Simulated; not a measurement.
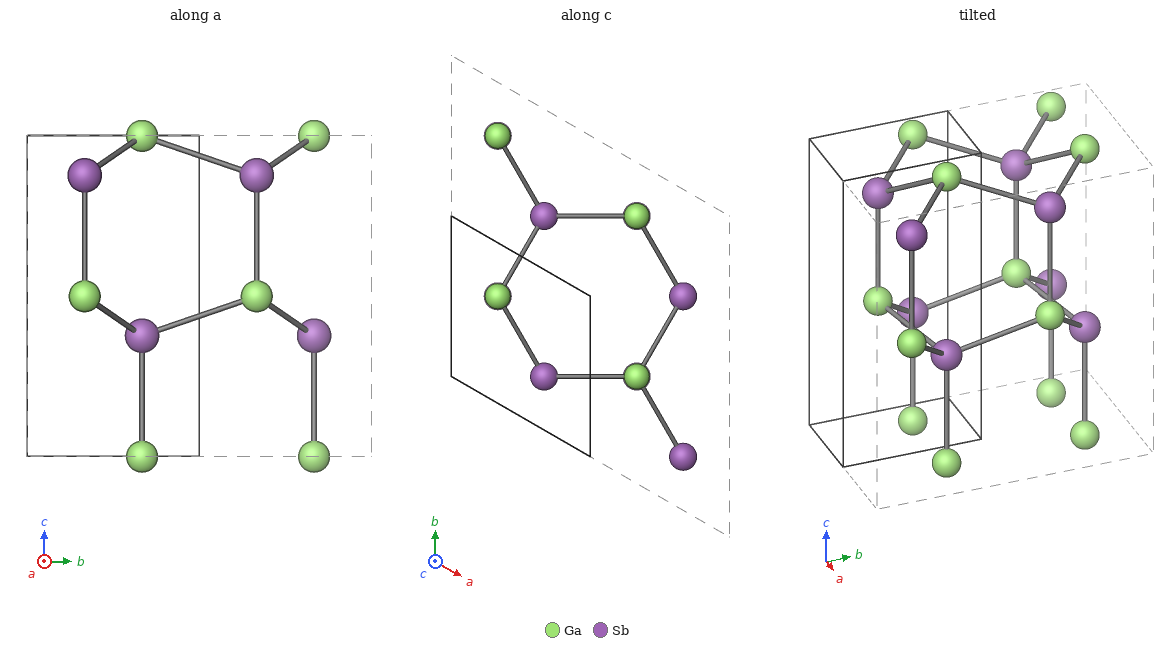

The crystal in a ball-and-stick representation, seen along the a axis, along the c axis and slightly off an axis. The picture spans 2×2×1 cells, one conventional unit cell being drawn with solid lines. Cell: a = 4.380 Å, b = 4.380 Å, c = 7.072 Å, α = 90.00°, β = 90.00°, γ = 120.00°.

Explain the picture.

Formula: GaSb. The lattice is primitive hexagonal and the space group P6_3mc (No. 186). The prototype is wurtzite. Cell content 2 Ga, 2 Sb; Z = 2. Ga sits among four Sb in a tetrahedral arrangement at about 2.7 Å. Sb is linked to four Ga in a tetrahedral arrangement at about 2.7 Å. The bonds build a three-dimensional framework.

Origin of the cell: a structure listed in the Materials Project. The cell was then strained or its atoms displaced on purpose. The atoms were relaxed in a fixed cell with the program, DFT PBE, scalar-relativistic, plane waves, PAW.

The PBE relaxation behind this (4 atoms in its input) took 2.3 min (wall time) on one thread of Arm Neoverse V2, with a peak memory of 0.62 GiB. The host was shared, so the time is rough. The program was a development build.
